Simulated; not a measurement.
**Geometry relaxation, with input and output: HfS$_{2}$ (part 1 of 2)**

The run: geometry relaxation of HfS$_{2}$ (slab, 6 atoms in the cell). Method and program: DFT PBE+D3(BJ), scalar-relativistic, plane waves, PAW, no spin polarisation.

The structure derives from a Materials Project entry. The input holds or restrains some coordinates.

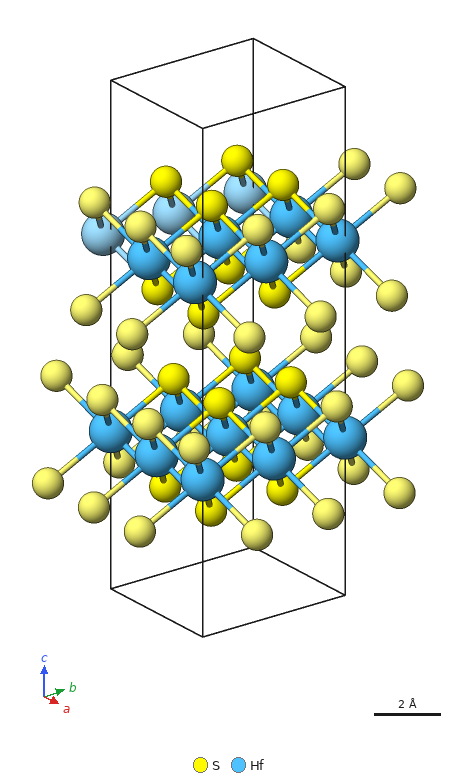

**Figure 1.** The input geometry (ball-and-stick view of the 2 × 2 repeat of the cell, with the vacuum cut short, seen slightly off an axis; neighbours outside the cell are drawn fainter). An atom can appear more than once, as a periodic image.

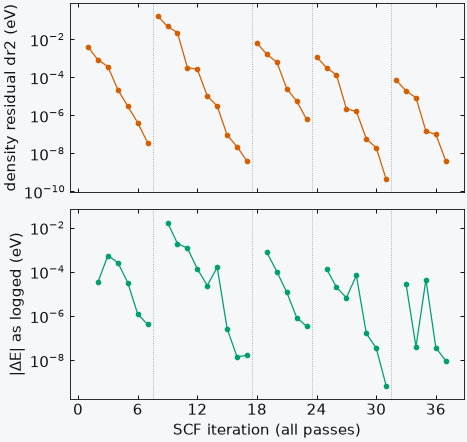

**Figure 2.** Convergence of the self-consistent field: density residual dr2 and size of the energy change against the SCF iteration. The dotted lines part the SCF passes of the relaxation: geometry steps, rejected trials and re-solves on a re-selected basis. The 5 passes take 6 to 10 iterations each, 37 in all.

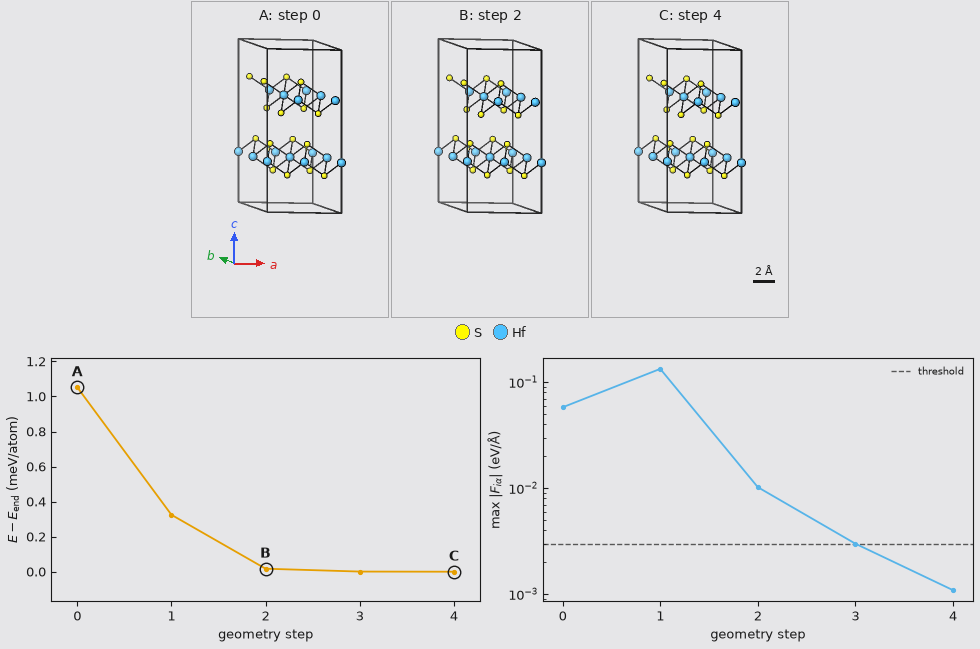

**Figure 3.** Frames of the restrained relaxation (ball-and-stick view of the 2 × 2 repeat of the cell, with the vacuum cut short, seen slightly off an axis) above the curves, on which the letters mark them (the first geometry is step 0 here and step 1 in the log).

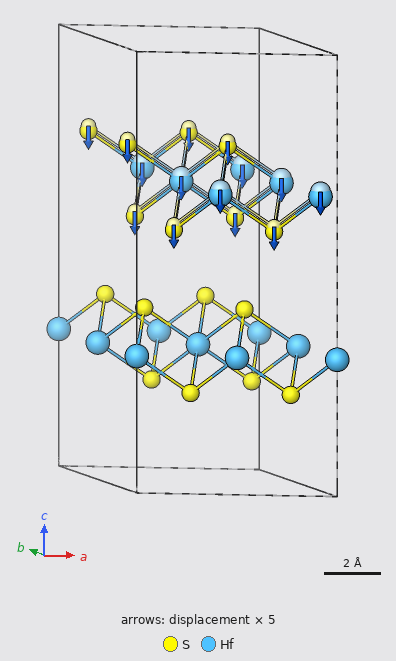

**Figure 4.** Start (faint) and end (solid) with the displacements as blue arrows, magnified 5 times (ball-and-stick view of the 2 × 2 repeat of the cell, with the vacuum cut short, seen slightly off an axis). The energy falls by 1.1 meV per atom in 4 geometry steps. The largest force component left free by the constraints goes from 0.058 to 0.0011 eV/Å. The largest moves, 0.18 Å, are those of S4, Hf5 and S6. By element the largest moves are S 0.18 Å, Hf 0.18 Å. The cell stays as it was. (Atoms are counted from 1 in the order of the input.)

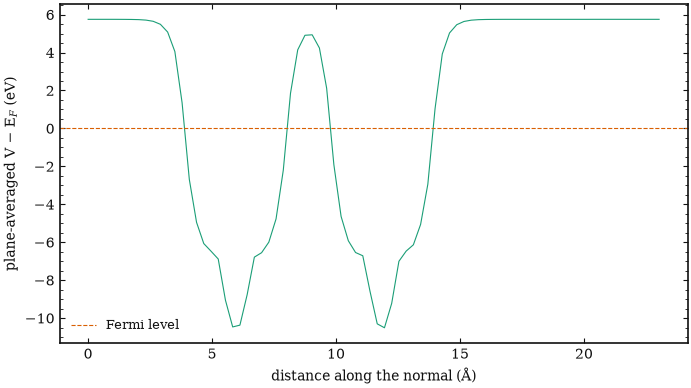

**Figure 5.** Plane average of the electrostatic potential energy of an electron across the cell, from the Fermi level. The vacuum level lies 5.75 eV above the Fermi level.

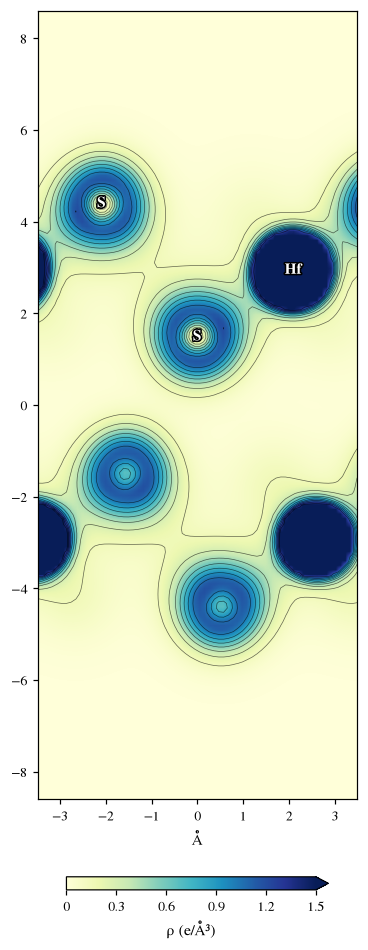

**Figure 6.** Valence electron density on the (110) plane of the calculation cell, a cut from vacuum to vacuum. The section cuts through S and Hf sites. Hf–S (2.54 Å): ρ is about 0.46 e/Å³ halfway. The density dies away to nearly zero in the vacuum. The fields are those of the smooth PAW valence density.

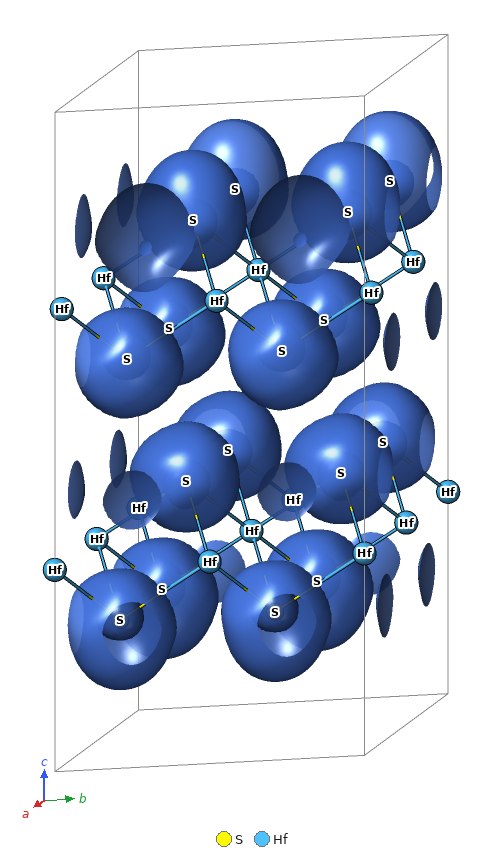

**Figure 7.** Isosurface of the electron localisation function at 0.7 (blue), seen slightly off an axis. Core shells and regions of very low density are left out. Sticks mark near contacts. Along the contacts the grid gives the following. Hf–S (2.54 Å): the ELF is about 0.40 at the midpoint.

These pictures come from the run below.

## The input
```yaml
crystal:
  lattice:
    - [3.6183310015, 0.0, 0.0]
    - [-1.8091655007, 3.1335665666, 0.0]
    - [0.0, 0.0, 23.3211620379]
  atoms:
    - { symbol: S, position: [0.6666666667, 0.3333333333, 0.1929577948] }
    - { symbol: Hf, position: [0.0, 0.0, 0.255357519] }
    - { symbol: S, position: [0.3333333333, 0.6666666667, 0.3175808459] }
    - { symbol: S, position: [0.5, 1.3333333333, 0.4534428136] }
    - { symbol: Hf, position: [-0.1666666667, 1.0, 0.5156656044] }
    - { symbol: S, position: [0.1666666667, 1.6666666667, 0.5780626493] }
basis:
  ecutwfc: 420
kpoints:
  mp_grid: { grid: [9, 9, 1] }
hamiltonian:
  xc: pbe
  dispersion: d3bj
scf:
  occupations: { method: gaussian, width: 0.05 }
output:
  forces: true
  eigenvalues: true
  write_density: true
  write_potential: true
  elf: true
  volumetric_format: npy
relax:
  adjacent_minimum: "off"
  f_tol: 0.003
  max_steps: 20
  constraints: [{ site: 0 }, { sites: [1, 2, 3, 4, 5], fix: xy }]
efield:
  axis: 3
  dipole_correction: true
  ramp_width: 0.04
```

Command:
```bash
dft run input.yaml --threads 1 --pin off --max-ram 3072MiB --backend cpu --events-out ev --progress --plain --runs-dir out
```

## Log
```
Engine: dft, aarch64-unknown-linux-gnu
Pseudopotentials: kind: paw
Pseudopotential: S, paw, valence charge 6, recommended cutoff 420 eV (normal), S.paw
Pseudopotential: Hf, paw, valence charge 26, recommended cutoff 420 eV (normal), Hf.paw
Functional definition: PBE
  parameter kappa = 0.804
  parameter beta = 0.06672455060314922
  exchange = pbe_x(kappa = kappa, mu = beta*pi^2/3)
  correlation = pbe_c(beta = beta)
Crystal: 6 atoms, lattice volume = 264.422 Å³
Basis set: ecut = 420 eV, 5093 PW (Γ), exchange–correlation on 50×50×320 points (8 copies of the dense FFT grid, shifted against one another)
Bands: 46, of which v1, the nominal top of the filled ones, is band 38 counted from 1 (37 counted from 0)
Symmetry: 1 space group operations
k-points: 41 of 81 (time reversal used)
Non-local potential: S, projectors of the file, l = 0: 2, l = 1: 2, l = 2: 2
Non-local potential: Hf, projectors of the file, l = 0: 3, l = 1: 2, l = 2: 2, l = 3: 3
PAW form: soft (Blöchl's): semilocal exchange-correlation on the pseudo side does not see the compensation charge
PAW one-centre angular grid: S, 110 points (default); XC on 64 Gauss nodes
PAW one-centre angular grid: Hf, 590 points (default); XC on 64 Gauss nodes
Initial density: superposition of atomic densities (neutral atoms: chi_scale 0, normalization atom), corrected by the library's trained network
Initial wavefunctions: pseudopotential atomic-orbital guess
Functional: x = pbe(κ = 0.804, μ = 0.2195149727645171), c = pbe(β = 0.06672455060314922)
SCF iter   1: F=—  HF=-35062.008200 eV  |F-HF|=—  |Δ(HF+E_count)|=         —  Δρ=1.09e-3  dr2=3.81e-3  ethr=1.77e-3  p=0.000 e·Å  D=1.51e-5 V/Å  ΔV_dip=-0.00 eV  dr2_dipole=1.58e-8  V_vac-E_F(+/−)=5.71/5.71 eV  ⟨swp⟩=7.2  Hψ=7973  notcnv=0  defer=13
efield: sawtooth ramp at fractional position 0.8655 (placed from the atoms, in the widest stretch of the axis that holds none; the zero of the levels goes with the place), width 0.0400; the density the first Hamiltonian is built on has a dipole p = 0.000 e·Å; the dipole correction subtracts the counter field D = 1.51e-5 V/Å, which shifts the + side's vacuum level by -0.00 eV against the − side's; the planar-averaged density in the ramp window peaks in size at 5.9e-5 e/Å³
preconditioner: auto → Resta (q_TF=auto, 2.216 Å⁻¹)  ε∞=3.3  [insulator: Δε(μ)=1.132 eV  Ē_g=11.715 eV  σ=0.050 eV  W_gap=1.00  n_scr=58 (ndim 8)  ℏωp=17.7 eV  f_vac=0.496  D(μ)=0.00/eV (n_scr^D=0)  ε∞_Penn≈3.3  vacuum switching on, ρ_ref=1.0e-2 e/Å³]
SCF iter   2: F=—  HF=-35062.008233 eV  |F-HF|=—  |Δ(HF+E_count)|=   3.35e-5  Δρ=6.13e-4  dr2=8.36e-4  ethr=5.01e-6  p=-0.000 e·Å  D=-1.13e-5 V/Å  ΔV_dip=0.00 eV  dr2_dipole=2.28e-8  V_vac-E_F(+/−)=5.75/5.75 eV  ⟨swp⟩=2.9  Hψ=4319  notcnv=0  defer=42
SCF iter   3: F=—  HF=-35062.008774 eV  |F-HF|=—  |Δ(HF+E_count)|=   5.41e-4  Δρ=2.86e-4  dr2=3.60e-4  ethr=1.10e-6  p=0.000 e·Å  D=1.99e-5 V/Å  ΔV_dip=-0.00 eV  dr2_dipole=1.33e-8  V_vac-E_F(+/−)=5.74/5.74 eV  ⟨swp⟩=2.0  Hψ=2288  notcnv=0  defer=42
SCF iter   4: F=—  HF=-35062.009033 eV  |F-HF|=—  |Δ(HF+E_count)|=   2.58e-4  Δρ=5.76e-5  dr2=2.25e-5  ethr=4.73e-7  p=0.000 e·Å  D=6.58e-7 V/Å  ΔV_dip=-0.00 eV  dr2_dipole=3.22e-9  V_vac-E_F(+/−)=5.75/5.75 eV  ⟨swp⟩=2.0  Hψ=2250  notcnv=0  defer=42
SCF iter   5: F=—  HF=-35062.009065 eV  |F-HF|=—  |Δ(HF+E_count)|=   3.21e-5  Δρ=2.76e-5  dr2=3.01e-6  ethr=2.96e-8  p=0.000 e·Å  D=1.17e-5 V/Å  ΔV_dip=-0.00 eV  dr2_dipole=1.93e-9  V_vac-E_F(+/−)=5.75/5.75 eV  ⟨swp⟩=2.8  Hψ=3389  notcnv=0  defer=42
SCF iter   6: F=—  HF=-35062.009066 eV  |F-HF|=—  |Δ(HF+E_count)|=   1.20e-6  Δρ=9.94e-6  dr2=4.09e-7  ethr=3.96e-9  p=0.000 e·Å  D=4.85e-7 V/Å  ΔV_dip=-0.00 eV  dr2_dipole=3.02e-9  V_vac-E_F(+/−)=5.75/5.75 eV  ⟨swp⟩=2.5  Hψ=2963  notcnv=0  defer=42
SCF iter   7: F=-35062.009066 eV  HF=-35062.009066 eV  |F-HF|=1.20e-8  |Δ(HF+E_count)|=   4.10e-7  Δρ=2.40e-6  dr2=3.59e-8  ethr=2.96e-10  p=0.000 e·Å  D=1.89e-5 V/Å  ΔV_dip=-0.00 eV  dr2_dipole=1.03e-8  V_vac-E_F(+/−)=5.75/5.75 eV  ⟨swp⟩=17.9  Hψ=16791  notcnv=0
SCF 1 converged in 7 iterations: F = -35062.009066 eV  dr2 = 3.59e-8
  greatest PAW one-centre occupation: 0.999 electrons in one spin orbital (limit 2), on the Hf atom at site 1 (counted from 0), in its partial waves of l = 0
relax step   1: F+E_penalty+E_count = -35062.00906623 eV  Δ(F+E_penalty+E_count) = +0.000e0 eV  max|allowed force component| = 5.791e-2 eV/Å  Δτ_max = 0.0000 Å  (7 SCF iters, dr2 threshold 2.25e-7 eV, accepted)
Initial density: handed on by an earlier stage of this run
Initial wavefunctions: those handed on with the density
iter 1 solved again at ethr=2.16e-4 eV; its pass at ethr=3.10e-3 eV (dr2=1.64e-1 eV) is discarded
SCF iter   1: F=—  HF=-35062.032995 eV  |F-HF|=—  |Δ(HF+E_count)|=         —  Δρ=8.40e-3  dr2=1.66e-1  ethr=2.16e-4  p=0.000 e·Å  D=1.89e-5 V/Å  ΔV_dip=-0.00 eV  dr2_dipole=6.71e-3  V_vac-E_F(+/−)=5.74/5.74 eV  ⟨swp⟩=2.0  Hψ=7485  notcnv=0  defer=100
efield: sawtooth ramp at fractional position 0.8655 (handed on by an earlier solve), width 0.0400; the density the first Hamiltonian is built on has a dipole p = 0.000 e·Å; the dipole correction subtracts the counter field D = 1.89e-5 V/Å, which shifts the + side's vacuum level by -0.00 eV against the − side's; the planar-averaged density in the ramp window peaks in size at 5.2e-8 e/Å³
preconditioner: auto → Resta (q_TF=auto, 2.216 Å⁻¹)  ε∞=3.3  [insulator: Δε(μ)=1.113 eV  Ē_g=11.707 eV  σ=0.050 eV  W_gap=1.00  n_scr=58 (ndim 8)  ℏωp=17.7 eV  f_vac=0.501  D(μ)=0.00/eV (n_scr^D=0)  ε∞_Penn≈3.3  vacuum switching on, ρ_ref=9.9e-3 e/Å³]
SCF iter   2: F=—  HF=-35062.016225 eV  |F-HF|=—  |Δ(HF+E_count)|=   1.68e-2  Δρ=4.10e-3  dr2=4.71e-2  ethr=2.16e-4  p=0.021 e·Å  D=1.44e-2 V/Å  ΔV_dip=-0.34 eV  dr2_dipole=6.11e-3  V_vac-E_F(+/−)=5.49/5.83 eV  ⟨swp⟩=3.0  Hψ=2670  notcnv=0  defer=100
SCF iter   3: F=—  HF=-35062.014332 eV  |F-HF|=—  |Δ(HF+E_count)|=   1.89e-3  Δρ=2.55e-3  dr2=2.20e-2  ethr=6.19e-5  p=-0.004 e·Å  D=-2.68e-3 V/Å  ΔV_dip=0.06 eV  dr2_dipole=2.78e-3  V_vac-E_F(+/−)=5.79/5.73 eV  ⟨swp⟩=2.4  Hψ=3430  notcnv=0  defer=100
SCF iter   4: F=—  HF=-35062.013162 eV  |F-HF|=—  |Δ(HF+E_count)|=   1.17e-3  Δρ=3.54e-4  dr2=3.21e-4  ethr=2.89e-5  p=0.003 e·Å  D=1.79e-3 V/Å  ΔV_dip=-0.04 eV  dr2_dipole=5.65e-5  V_vac-E_F(+/−)=5.73/5.77 eV  ⟨swp⟩=1.9  Hψ=2471  notcnv=0  defer=100
SCF iter   5: F=—  HF=-35062.013296 eV  |F-HF|=—  |Δ(HF+E_count)|=   1.34e-4  Δρ=1.65e-4  dr2=2.64e-4  ethr=4.22e-7  p=-0.000 e·Å  D=-1.73e-4 V/Å  ΔV_dip=0.00 eV  dr2_dipole=5.25e-5  V_vac-E_F(+/−)=5.75/5.75 eV  ⟨swp⟩=2.7  Hψ=3251  notcnv=0  defer=100
SCF iter   6: F=—  HF=-35062.013273 eV  |F-HF|=—  |Δ(HF+E_count)|=   2.37e-5  Δρ=8.33e-5  dr2=1.04e-5  ethr=3.48e-7  p=0.001 e·Å  D=6.74e-4 V/Å  ΔV_dip=-0.02 eV  dr2_dipole=4.86e-7  V_vac-E_F(+/−)=5.75/5.76 eV  ⟨swp⟩=2.0  Hψ=2173  notcnv=0  defer=100
SCF iter   7: F=—  HF=-35062.013431 eV  |F-HF|=—  |Δ(HF+E_count)|=   1.58e-4  Δρ=2.15e-5  dr2=3.06e-6  ethr=1.36e-8  p=0.001 e·Å  D=5.28e-4 V/Å  ΔV_dip=-0.01 eV  dr2_dipole=1.08e-7  V_vac-E_F(+/−)=5.75/5.76 eV  ⟨swp⟩=2.2  Hψ=3226  notcnv=0  defer=100
iter 8 did not close the SCF: its close was put off until two iterations running show no level that it waits for move by more than its bar (scf_convergence_deferred on its scf_iter line)
SCF iter   8: F=-35062.013431 eV  HF=-35062.013431 eV  |F-HF|=2.54e-8  |Δ(HF+E_count)|=   2.63e-7  Δρ=6.81e-6  dr2=9.04e-8  ethr=2.76e-10  p=0.001 e·Å  D=5.54e-4 V/Å  ΔV_dip=-0.01 eV  dr2_dipole=1.18e-9  V_vac-E_F(+/−)=5.75/5.76 eV  ⟨swp⟩=17.1  Hψ=17994  notcnv=0
iter 9 did not close the SCF: its close was put off until two iterations running show no level that it waits for move by more than its bar (scf_convergence_deferred on its scf_iter line)
SCF iter   9: F=-35062.013431 eV  HF=-35062.013431 eV  |F-HF|=1.01e-8  |Δ(HF+E_count)|=   1.38e-8  Δρ=3.32e-6  dr2=2.22e-8  ethr=1.19e-10  p=0.001 e·Å  D=5.54e-4 V/Å  ΔV_dip=-0.01 eV  dr2_dipole=9.38e-11  V_vac-E_F(+/−)=5.75/5.76 eV  ⟨swp⟩=7.2  Hψ=14076  notcnv=0
SCF iter  10: F=-35062.013431 eV  HF=-35062.013431 eV  |F-HF|=1.51e-9  |Δ(HF+E_count)|=   1.68e-8  Δρ=1.14e-6  dr2=3.86e-9  ethr=2.92e-11  p=0.001 e·Å  D=5.52e-4 V/Å  ΔV_dip=-0.01 eV  dr2_dipole=1.60e-11  V_vac-E_F(+/−)=5.75/5.76 eV  ⟨swp⟩=7.0  Hψ=13412  notcnv=0
SCF 2 converged in 10 iterations: F = -35062.013431 eV  dr2 = 3.86e-9
relax step   2: F+E_penalty+E_count = -35062.01343068 eV  Δ(F+E_penalty+E_count) = -4.364e-3 eV  max|allowed force component| = 1.334e-1 eV/Å  Δτ_max = 0.1949 Å  (10 SCF iters, dr2 threshold 2.10e-7 eV, accepted)
```

The PBE+D3(BJ) relaxation behind this (6 atoms in its input) needed 4.7 min of wall time on one thread of Arm Neoverse V1, with a peak memory of 0.66 GiB. The host was shared, and the program was a development build.
